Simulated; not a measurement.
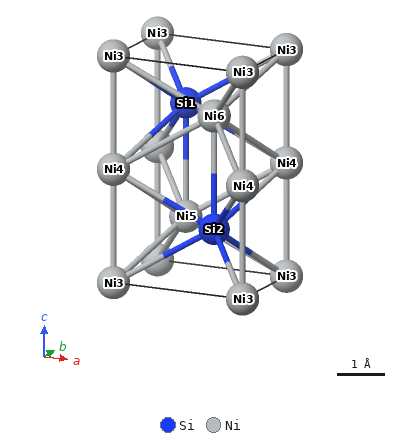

Fig. 1: The structure as given in the input (ball-and-stick view of the cell of the calculation, set on other vectors, seen slightly off an axis; atoms are numbered from 1 in the order of the input). An atom can appear more than once, as a periodic image. Near neighbours in the periodic cell (some may lie outside the picture): Si has 11 Ni at 2.23 to 2.55 Å; Ni has 8 Ni at 2.46 to 2.55 Å and 6 Si at 2.55 Å; Ni has 6 Ni at 2.55 Å and 5 Si at 2.23 to 2.46 Å.

## Two runs on Ni₂Si

System: Ni₂Si (6 atoms in the cell).
Method of the first run: DFT PBEsol, scalar-relativistic, plane waves, PAW, no spin polarisation.

The structure derives from an entry of the Crystallography Open Database. Text and figures count atoms from 1; the logs count them from 0 in places.

## Input, the first run
```yaml
crystal:
  lattice:
    - [3.8684636528, 0.0, 0.0]
    - [0.0, 4.9169852583, 0.0]
    - [1.9342318264, 0.0, 3.350187797]
  atoms:
    - { symbol: Si, position: [0.3333333333, 0.25, 0.3333333333] }
    - { symbol: Si, position: [0.6666666667, 0.75, 0.6666666667] }
    - { symbol: Ni, position: [0.0, 0.0, 0.0] }
    - { symbol: Ni, position: [0.0, 0.5, 0.0] }
    - { symbol: Ni, position: [0.3333333333, 0.75, 0.3333333333] }
    - { symbol: Ni, position: [0.6666666667, 0.25, 0.6666666667] }
basis:
  ecutwfc: 420
kpoints:
  mp_grid: { grid: [9, 7, 10] }
hamiltonian:
  xc: pbesol
scf:
  occupations: { method: gaussian, width: 0.1 }
output:
  forces: true
  stress: true
  eigenvalues: true
```

Command:
```bash
dft run input.yaml --threads 4 --pin off --max-ram 10240MiB --backend cpu --events-out ev --progress --plain --runs-dir out
```

Hardware: 4 threads of Intel Xeon (Granite Rapids), 32 GiB of memory available, shared host.

## Output, shortened to warnings, some set-up lines, iterations and results (the first run)
```
Warning: crystal.symmetry: narrowed to the stabiliser of the k-point mesh — unitary ops 24 → 4; excluded 20 operations that carry a point of the 9×7×10 mesh (shift [0, 0, 0]) off the mesh (the run samples exactly the mesh kpoints.mp_grid names, as under crystal.symmetry.detect: false, and its converged state has the mesh's symmetry, not the crystal's; ε∞, the Born charges and the force constants …
Basis set: ecut = 420 eV, 1253 PW (Γ), exchange–correlation on 54×72×54 points (8 copies of the dense FFT grid, shifted against one another)
Symmetry: 4 space group operations
k-points: 184 of 630
Initial density: superposition of atomic densities (neutral atoms: chi_scale 0, normalization atom), corrected by the library's trained network
[...]
SCF iter   1: F=—  HF=-24466.383894 eV  |F-HF|=—  |Δ(HF+E_count)|=         —  Δρ=2.07e-2  dr2=1.43e-1  ethr=1.77e-3  ⟨swp⟩=5.7  Hψ=32265  notcnv=0  defer=4
SCF iter   2: F=—  HF=-24466.360663 eV  |F-HF|=—  |Δ(HF+E_count)|=   2.32e-2  Δρ=4.65e-3  dr2=7.86e-3  ethr=1.79e-4  ⟨swp⟩=2.4  Hψ=15957  notcnv=0  defer=411
SCF iter   3: F=—  HF=-24466.359422 eV  |F-HF|=—  |Δ(HF+E_count)|=   1.24e-3  Δρ=1.60e-3  dr2=1.13e-3  ethr=9.82e-6  ⟨swp⟩=1.6  Hψ=9438  notcnv=0  defer=411
SCF iter   4: F=—  HF=-24466.359113 eV  |F-HF|=—  |Δ(HF+E_count)|=   3.09e-4  Δρ=3.99e-4  dr2=9.24e-5  ethr=1.41e-6  ⟨swp⟩=2.0  Hψ=12500  notcnv=0  defer=411
SCF iter   5: F=—  HF=-24466.359116 eV  |F-HF|=—  |Δ(HF+E_count)|=   2.92e-6  Δρ=1.09e-4  dr2=8.86e-6  ethr=1.16e-7  ⟨swp⟩=2.0  Hψ=10746  notcnv=0  defer=411
SCF iter   6: F=—  HF=-24466.359115 eV  |F-HF|=—  |Δ(HF+E_count)|=   1.54e-6  Δρ=3.23e-5  dr2=3.98e-7  ethr=1.11e-8  ⟨swp⟩=2.1  Hψ=12749  notcnv=0  defer=411
SCF iter   7: F=-24466.359114 eV  HF=-24466.359114 eV  |F-HF|=6.52e-8  |Δ(HF+E_count)|=   9.51e-8  Δρ=1.26e-5  dr2=6.44e-8  ethr=1.25e-10  ⟨swp⟩=9.1  Hψ=40381  notcnv=0
SCF 1 converged in 7 iterations: F = -24466.359114 eV  dr2 = 6.44e-8
SCF converged after 7 iterations
Free energy (F): -24466.359114 eV
Harris-Foulkes:  -24466.359114 eV  (|F-HF|=6.52e-8)
Internal energy: -24466.342815 eV  (E = F + TS)
E sigma→0 (E₀):  -24466.350965 eV
Entropy (-TS):   -0.016299 eV (-2.717 meV/atom)
Fermi energy:    17.648085 eV
--- Per-component energies (eV) ---
  E_band       = -1106.754356
  E_kinetic    = 1233.112281
  E_local      = -15776.886570  (includes V_loc(G=0)·N_el)
  E_nonlocal   = 2601.580227
  E_hartree    = 6745.076109
  E_xc         = -455.346750
  E_vxc        = -541.746320  (∫ρ·V_xc dr)
  E_paw        = -7385.066082  (= ΣΔE_a)
  E_vpaw       = -2112.968334  (= ΣTr[D̂ρ^β])
  E_aug_tail   = 0.001931  (compensation charges beyond the density's cutoff)
  E_ewald      = -11429.666238
  E_core_change = 0.852277  (= ΣΔE_core)
  E_smearing   = -0.016299  (= −TS)
  E_closure    = 0.000000  (closes the sum)
  Σ components = -24466.359114   (vs F -24466.359114, Δ=0.00e0)
--- Forces (eV/Å), atoms counted from 1 ---
  atom   1  Si     0.00173880     0.00000000     0.00077995
  atom   2  Si    -0.00173880     0.00000000    -0.00077995
  atom   3  Ni     0.00000000     0.00000000     0.00000000
  atom   4  Ni     0.00000000     0.00000000     0.00000000
  atom   5  Ni     0.00457513     0.00000000    -0.00253991
  atom   6  Ni    -0.00457513     0.00000000     0.00253991
  max |Σ_I F_I| component: 1.26e-29 eV/Å
--- Stress (GPa, compression-positive) ---
       -0.019678       0.000000       0.015398
        0.000000      -0.067162      -0.000000
        0.015398      -0.000000       0.022932
  P = ⅓ Tr σ = -0.0213 GPa (-0.213 kbar)
```

For the second run the input was changed thus:
```diff
-basis:
-  ecutwfc: 420
-  xc: pbesol
+  xc: lda
```

What does this change do to the results?

The total energies belong to different methods, so their difference says nothing on which is more stable or more accurate. The pressure goes from −0.02 to −6.44 GPa. The functional changes from PBEsol to LDA. The number of SCF iterations is the same.

## Output, shortened to warnings, some set-up lines, iterations and results (the second run)
```
Warning: crystal.symmetry: narrowed to the stabiliser of the k-point mesh — unitary ops 24 → 4; excluded 20 operations that carry a point of the 9×7×10 mesh (shift [0, 0, 0]) off the mesh (the run samples exactly the mesh kpoints.mp_grid names, as under crystal.symmetry.detect: false, and its converged state has the mesh's symmetry, not the crystal's; ε∞, the Born charges and the force constants …
Basis set: ecut = 420 eV, 1253 PW (Γ)
Symmetry: 4 space group operations
k-points: 184 of 630
Initial density: superposition of atomic densities (neutral atoms: chi_scale 0, normalization atom), corrected by the library's trained network
[...]
SCF iter   1: F=—  HF=-24314.384251 eV  |F-HF|=—  |Δ(HF+E_count)|=         —  Δρ=1.85e-2  dr2=9.82e-2  ethr=1.77e-3  ⟨swp⟩=5.7  Hψ=32276  notcnv=0  defer=4
SCF iter   2: F=—  HF=-24314.366667 eV  |F-HF|=—  |Δ(HF+E_count)|=   1.76e-2  Δρ=4.76e-3  dr2=7.64e-3  ethr=1.23e-4  ⟨swp⟩=2.2  Hψ=16880  notcnv=0  defer=410
SCF iter   3: F=—  HF=-24314.365718 eV  |F-HF|=—  |Δ(HF+E_count)|=   9.48e-4  Δρ=1.97e-3  dr2=1.71e-3  ethr=9.55e-6  ⟨swp⟩=1.5  Hψ=8664  notcnv=0  defer=410
SCF iter   4: F=—  HF=-24314.365388 eV  |F-HF|=—  |Δ(HF+E_count)|=   3.30e-4  Δρ=4.11e-4  dr2=1.08e-4  ethr=2.14e-6  ⟨swp⟩=1.8  Hψ=12139  notcnv=0  defer=410
SCF iter   5: F=—  HF=-24314.365367 eV  |F-HF|=—  |Δ(HF+E_count)|=   2.10e-5  Δρ=5.86e-5  dr2=2.35e-6  ethr=1.35e-7  ⟨swp⟩=2.0  Hψ=10239  notcnv=0  defer=410
SCF iter   6: F=—  HF=-24314.365370 eV  |F-HF|=—  |Δ(HF+E_count)|=   3.13e-6  Δρ=3.24e-5  dr2=5.11e-7  ethr=2.94e-9  ⟨swp⟩=2.0  Hψ=15566  notcnv=0  defer=410
SCF iter   7: F=-24314.365370 eV  HF=-24314.365370 eV  |F-HF|=8.50e-8  |Δ(HF+E_count)|=   3.77e-8  Δρ=1.46e-5  dr2=8.37e-8  ethr=1.25e-10  ⟨swp⟩=7.3  Hψ=38844  notcnv=0
SCF 1 converged in 7 iterations: F = -24314.365370 eV  dr2 = 8.37e-8
SCF converged after 7 iterations
Free energy (F): -24314.365370 eV
Harris-Foulkes:  -24314.365370 eV  (|F-HF|=8.50e-8)
Internal energy: -24314.349286 eV  (E = F + TS)
E sigma→0 (E₀):  -24314.357328 eV
Entropy (-TS):   -0.016084 eV (-2.681 meV/atom)
Fermi energy:    17.421002 eV
--- Per-component energies (eV) ---
  E_band       = -1115.084063
  E_kinetic    = 1235.406516
  E_local      = -15794.521012  (includes V_loc(G=0)·N_el)
  E_nonlocal   = 2612.543751
  E_hartree    = 6748.897469
  E_xc         = -456.083327
  E_vxc        = -543.049048  (∫ρ·V_xc dr)
  E_paw        = -7232.833308  (= ΣΔE_a)
  E_vpaw       = -2123.273523  (= ΣTr[D̂ρ^β])
  E_aug_tail   = 0.001720  (compensation charges beyond the density's cutoff)
  E_ewald      = -11429.666238
  E_core_change = 1.905143  (= ΣΔE_core)
  E_smearing   = -0.016084  (= −TS)
  E_closure    = -0.000000  (closes the sum)
  Σ components = -24314.365370   (vs F -24314.365370, Δ=0.00e0)
--- Forces (eV/Å), atoms counted from 1 ---
  atom   1  Si     0.00170609     0.00000000     0.00095712
  atom   2  Si    -0.00170609     0.00000000    -0.00095712
  atom   3  Ni     0.00000000     0.00000000     0.00000000
  atom   4  Ni     0.00000000     0.00000000     0.00000000
  atom   5  Ni     0.00428622     0.00000000    -0.00259632
  atom   6  Ni    -0.00428622     0.00000000     0.00259632
  max |Σ_I F_I| component: 1.26e-29 eV/Å
--- Stress (GPa, compression-positive) ---
       -6.776387       0.000000       0.012822
        0.000000      -5.824502      -0.000000
        0.012822      -0.000000      -6.732403
  P = ⅓ Tr σ = -6.4444 GPa (-64.444 kbar)
```

## The two runs side by side

```tsv
quantity	the first run	the second run
outcome	converged	converged
free energy per atom (eV)	−4077.7265	−4052.3942
energy per atom, smearing taken to zero (eV)	−4077.7252	−4052.3929
gap on the mesh (eV)	0.00	0.00
pressure (GPa)	−0.02	−6.44
largest force (eV/Å)	0.005	0.005
SCF iterations	7	7
irreducible k-points	184	184
plane waves at Γ	1253	1253
wall time (shared host)	5.3 s	5.1 s
```

For both runs: Warnings: the k-point mesh lowers the symmetry that the run can use. The run has no spin polarisation, so a magnetic state may lie lower. For the second run: The cell is under a tension of 6.4 GPa at this level, so it is not at its volume of zero pressure.
